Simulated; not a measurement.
## What a change does: single-point calculation on GeSi$_{7}$

System: GeSi$_{7}$ (P-43m, 8 atoms in the cell).
Method of the first run: DFT PBE, scalar-relativistic, plane waves, PAW, no spin polarisation.

The structure derives from a Materials Project entry. Text and figures count atoms from 1; the logs count them from 0 in places.

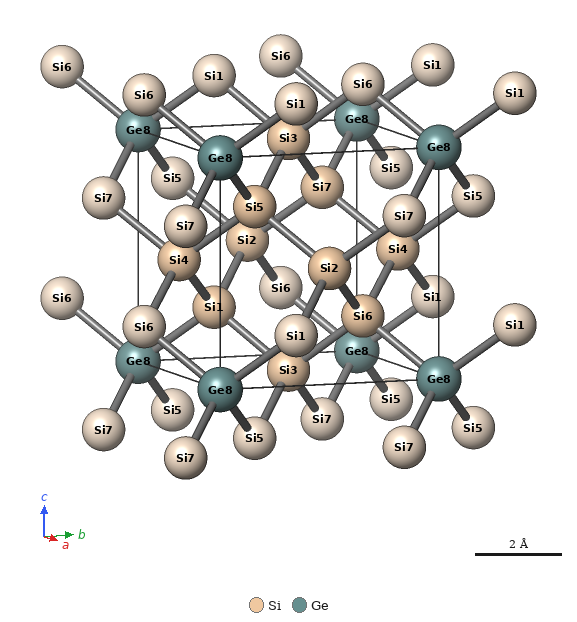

Fig. 1: The structure as given in the input (ball-and-stick view of the cell of the calculation, seen slightly off an axis; neighbours outside the cell are drawn fainter; atoms are numbered from 1 in the order of the input). Near neighbours in the crystal (not all of them lie inside the picture): Si has 1 Ge at 2.39 Å and 3 Si at 2.36 Å; Si has 4 Si at 2.36 Å; Ge has 4 Si at 2.39 Å.

Input, the first run:
```yaml
crystal:
  lattice:
    - [5.46539507, 0.0, 0.0]
    - [0.0, 5.46539507, 0.0]
    - [0.0, 0.0, 5.46539507]
  atoms:
    - { symbol: Si, position: [0.25261521, 0.25261521, 0.25261521] }
    - { symbol: Si, position: [0.0, 0.5, 0.5] }
    - { symbol: Si, position: [0.5, 0.5, 0.0] }
    - { symbol: Si, position: [0.5, 0.0, 0.5] }
    - { symbol: Si, position: [0.74738479, 0.25261521, 0.74738479] }
    - { symbol: Si, position: [0.74738479, 0.74738479, 0.25261521] }
    - { symbol: Si, position: [0.25261521, 0.74738479, 0.74738479] }
    - { symbol: Ge, position: [0.0, 0.0, 0.0] }
basis:
  ecutwfc: 500
  fft_grid_basis: typed
kpoints:
  mp_grid: { grid: [6, 6, 6] }
hamiltonian:
  xc: pbe
scf:
  occupations: { method: gaussian, width: 0.05 }
output:
  forces: true
  stress: true
  eigenvalues: true
  bader: true
  write_density: true
  volumetric_format: npy
  elf: true
```

Command:
```bash
dft run input.yaml --threads 2 --pin off --max-ram 4096MiB --backend cpu --events-out ev --progress --plain --runs-dir out
```

Hardware: 2 threads of Intel Xeon @ 2.50GHz (Skylake/Cascade Lake), 32 GiB of memory available, shared host.

Output, shortened to warnings, some set-up lines, iterations and results (the first run):
```
Basis set: ecut = 500 eV, 4139 PW (Γ), exchange–correlation on 80×80×80 points (8 copies of the dense FFT grid, shifted against one another)
Symmetry: 24 space group operations
k-points: 20 of 216 (time reversal used)
Initial density: superposition of atomic densities (neutral atoms: chi_scale 0, normalization atom), corrected by the library's trained network
[...]
SCF iter   1: F=—  HF=-8745.577086 eV  |F-HF|=—  |Δ(HF+E_count)|=         —  Δρ=1.14e-3  dr2=1.54e-3  ethr=1.77e-3  ⟨swp⟩=8.0  Hψ=3043  notcnv=0  defer=1
SCF iter   2: F=—  HF=-8745.577282 eV  |F-HF|=—  |Δ(HF+E_count)|=   1.96e-4  Δρ=6.97e-4  dr2=5.51e-4  ethr=3.66e-6  ⟨swp⟩=2.0  Hψ=1157  notcnv=0  defer=2
SCF iter   3: F=—  HF=-8745.577432 eV  |F-HF|=—  |Δ(HF+E_count)|=   1.50e-4  Δρ=2.82e-4  dr2=1.18e-4  ethr=1.31e-6  ⟨swp⟩=2.5  Hψ=924  notcnv=0  defer=2
SCF iter   4: F=—  HF=-8745.577438 eV  |F-HF|=—  |Δ(HF+E_count)|=   5.97e-6  Δρ=1.05e-4  dr2=1.46e-5  ethr=2.81e-7  ⟨swp⟩=3.0  Hψ=939  notcnv=0  defer=2
SCF iter   5: F=—  HF=-8745.577439 eV  |F-HF|=—  |Δ(HF+E_count)|=   8.59e-7  Δρ=2.81e-5  dr2=1.29e-6  ethr=3.49e-8  ⟨swp⟩=2.0  Hψ=931  notcnv=0  defer=2
SCF iter   6: F=-8745.577440 eV  HF=-8745.577440 eV  |F-HF|=4.65e-8  |Δ(HF+E_count)|=   1.13e-6  Δρ=7.13e-6  dr2=4.66e-8  ethr=2.38e-10  ⟨swp⟩=7.2  Hψ=2905  notcnv=0
SCF 1 converged in 6 iterations: F = -8745.577440 eV  dr2 = 4.66e-8
SCF converged after 6 iterations
Free energy (F): -8745.577440 eV
Harris-Foulkes:  -8745.577440 eV  (|F-HF|=4.65e-8)
Internal energy: -8745.577440 eV  (E = F + TS)
E sigma→0 (E₀):  -8745.577440 eV
Fermi energy:    6.716477 eV
--- Per-component energies (eV) ---
  E_band       = -131.445606
  E_kinetic    = 393.910261
  E_local      = -3219.421875  (includes V_loc(G=0)·N_el)
  E_nonlocal   = 601.008559
  E_hartree    = 1408.267579
  E_xc         = -461.902599
  E_vxc        = -391.863680  (∫ρ·V_xc dr)
  E_paw        = -5610.036949  (= ΣΔE_a)
  E_vpaw       = -331.627159  (= ΣTr[D̂ρ^β])
  E_aug_tail   = 0.000036  (compensation charges beyond the density's cutoff)
  E_ewald      = -1857.402452
  E_smearing   = -0.000000  (= −TS)
  E_closure    = 0.000000  (closes the sum)
  Σ components = -8745.577440   (vs F -8745.577440, Δ=0.00e0)
--- Forces (eV/Å), atoms counted from 1 ---
  atom   1  Si     0.02774401     0.02774401     0.02774401
  atom   2  Si    -0.00000000    -0.00000000     0.00000000
  atom   3  Si    -0.00000000     0.00000000    -0.00000000
  atom   4  Si    -0.00000000     0.00000000    -0.00000000
  atom   5  Si    -0.02774401     0.02774401    -0.02774401
  atom   6  Si    -0.02774401    -0.02774401     0.02774401
  atom   7  Si     0.02774401    -0.02774401    -0.02774401
  atom   8  Ge    -0.00000000    -0.00000000     0.00000000
  max |Σ_I F_I| component: 8.56e-17 eV/Å
--- Stress (GPa, compression-positive) ---
        1.724694       0.000000       0.000000
       -0.000000       1.724694      -0.000000
        0.000000      -0.000000       1.724694
  P = ⅓ Tr σ = 1.7247 GPa (17.247 kbar)
--- Bader charges: 8 sites ---
  site symbol  charge [e]  shift [e]
     0     Si      0.0666     0.0016
     1     Si      0.0155     0.0019
     2     Si      0.0155     0.0019
     3     Si      0.0155     0.0019
     4     Si      0.0666     0.0016
     5     Si      0.0666     0.0016
     6     Si      0.0666     0.0016
     7     Ge     -0.3129     0.0004
  estimated error of the sums over rays = 5.8e-4 e
```

The second run used a changed input.

The two runs side by side:

| quantity | the first run | the second run |
| --- | --- | --- |
| outcome | converged | converged |
| free energy per atom (eV) | −1093.1972 | −1093.1772 |
| gap on the mesh (eV) | 0.40 | 0.28 |
| pressure (GPa) | 1.72 | 1.96 |
| largest force (eV/Å) | 0.048 | 2.261 |
| SCF iterations | 6 | 6 |
| irreducible k-points | 20 | 112 |
| plane waves at Γ | 4139 | 4139 |
| wall time (shared host) | 98 s | 2.6 min |

Which change of the input explains these differences?

The change (lines with − go, lines with + come):
```diff
-    - { symbol: Ge, position: [0.0, 0.0, 0.0] }
+    - { symbol: Ge, position: [0.0109306854, 0.021897168, 0.0124211351] }
-  elf: true
```

With the same functional and potentials, the second run lies 20.0 meV per atom higher. The gap on the mesh goes from 0.40 to 0.28 eV. The pressure goes from 1.72 to 1.96 GPa. The largest force goes from 0.048 to 2.261 eV/Å. The number of SCF iterations is the same. The irreducible k-points go from 20 to 112. On the same kind of shared host the second run took about 1.6 times as long.

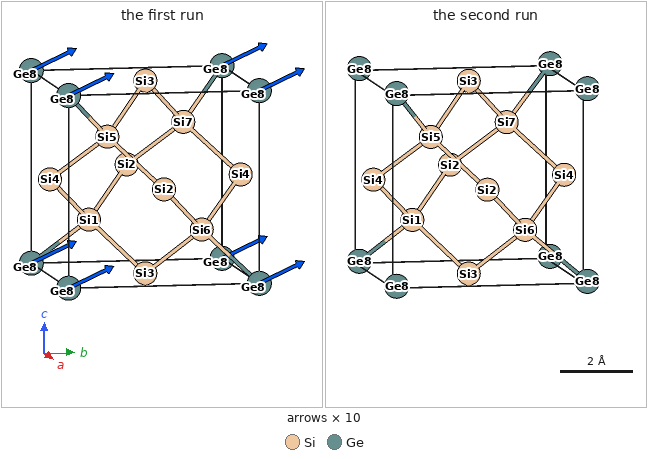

Fig. 2: The two input geometries at one scale (ball-and-stick view of the cell of the calculation, seen slightly off an axis). The blue arrows on the first give the shifts of the atoms relative to the cell, magnified 10 times. Ge8 moves most: 0.15 Å. Si stays in place. The cell doesn't change. Among the contacts that change: Si1–Ge8 2.391 → 2.249 Å, Si7–Ge8 2.391 → 2.469 Å, Si6–Ge8 2.391 → 2.459 Å, Si5–Ge8 2.391 → 2.401 Å.

Output, shortened to warnings, some set-up lines, iterations and results (the second run):
```
Basis set: ecut = 500 eV, 4139 PW (Γ), exchange–correlation on 80×80×80 points (8 copies of the dense FFT grid, shifted against one another)
Symmetry: 1 space group operations
k-points: 112 of 216 (time reversal used)
Initial density: superposition of atomic densities (neutral atoms: chi_scale 0, normalization atom), corrected by the library's trained network
[...]
SCF iter   1: F=—  HF=-8745.417029 eV  |F-HF|=—  |Δ(HF+E_count)|=         —  Δρ=1.14e-3  dr2=1.86e-3  ethr=1.77e-3  ⟨swp⟩=7.7  Hψ=17343  notcnv=0  defer=3
SCF iter   2: F=—  HF=-8745.417156 eV  |F-HF|=—  |Δ(HF+E_count)|=   1.27e-4  Δρ=7.04e-4  dr2=5.75e-4  ethr=4.42e-6  ⟨swp⟩=2.0  Hψ=6492  notcnv=0  defer=10
SCF iter   3: F=—  HF=-8745.417320 eV  |F-HF|=—  |Δ(HF+E_count)|=   1.65e-4  Δρ=2.83e-4  dr2=1.19e-4  ethr=1.37e-6  ⟨swp⟩=2.4  Hψ=5242  notcnv=0  defer=4
SCF iter   4: F=—  HF=-8745.417304 eV  |F-HF|=—  |Δ(HF+E_count)|=   1.63e-5  Δρ=9.98e-5  dr2=1.50e-5  ethr=2.84e-7  ⟨swp⟩=3.0  Hψ=5263  notcnv=0  defer=4
SCF iter   5: F=—  HF=-8745.417310 eV  |F-HF|=—  |Δ(HF+E_count)|=   5.75e-6  Δρ=2.42e-5  dr2=1.24e-6  ethr=3.58e-8  ⟨swp⟩=2.1  Hψ=5150  notcnv=0  defer=4
SCF iter   6: F=-8745.417311 eV  HF=-8745.417311 eV  |F-HF|=2.16e-8  |Δ(HF+E_count)|=   1.25e-6  Δρ=5.24e-6  dr2=3.61e-8  ethr=2.38e-10  ⟨swp⟩=6.9  Hψ=15586  notcnv=0
SCF 1 converged in 6 iterations: F = -8745.417311 eV  dr2 = 3.61e-8
SCF converged after 6 iterations
Free energy (F): -8745.417311 eV
Harris-Foulkes:  -8745.417311 eV  (|F-HF|=2.16e-8)
Internal energy: -8745.417311 eV  (E = F + TS)
E sigma→0 (E₀):  -8745.417311 eV
Entropy (-TS):   -0.000000 eV (-0.000 meV/atom)
Fermi energy:    6.772176 eV
--- Per-component energies (eV) ---
  E_band       = -131.819455
  E_kinetic    = 394.055353
  E_local      = -3222.420533  (includes V_loc(G=0)·N_el)
  E_nonlocal   = 601.058869
  E_hartree    = 1409.457416
  E_xc         = -461.957687
  E_vxc        = -391.927664  (∫ρ·V_xc dr)
  E_paw        = -5609.969171  (= ΣΔE_a)
  E_vpaw       = -331.507555  (= ΣTr[D̂ρ^β])
  E_aug_tail   = 0.000047  (compensation charges beyond the density's cutoff)
  E_ewald      = -1855.641604
  E_smearing   = -0.000000  (= −TS)
  E_closure    = 0.000000  (closes the sum)
  Σ components = -8745.417311   (vs F -8745.417311, Δ=0.00e0)
--- Forces (eV/Å), atoms counted from 1 ---
  atom   1  Si     0.88993604     0.89802801     0.89067141
  atom   2  Si    -0.09287889     0.10320267     0.05751811
  atom   3  Si     0.05008544     0.10315083    -0.10633053
  atom   4  Si     0.04982132    -0.19109621     0.05719438
  atom   5  Si     0.05928918     0.08349079     0.06490373
  atom   6  Si     0.27027932     0.32072191    -0.15144036
  atom   7  Si    -0.18406761     0.34912421     0.30455160
  atom   8  Ge    -1.04246584    -1.66662241    -1.11706934
  max |Σ_I F_I| component: 1.04e-6 eV/Å
--- Stress (GPa, compression-positive) ---
        2.033350       0.862236       1.314677
        0.862236       1.832899       0.800405
        1.314677       0.800405       2.013377
  P = ⅓ Tr σ = 1.9599 GPa (19.599 kbar)
--- Bader charges: 8 sites ---
  site symbol  charge [e]  shift [e]
     0     Si      0.2749     0.0152
     1     Si      0.0157     0.0019
     2     Si      0.0159     0.0019
     3     Si      0.0179     0.0020
     4     Si      0.0633     0.0018
     5     Si      0.0306     0.0029
     6     Si      0.0263     0.0029
     7     Ge     -0.4446     0.0133
  estimated error of the sums over rays = 5.9e-4 e
```
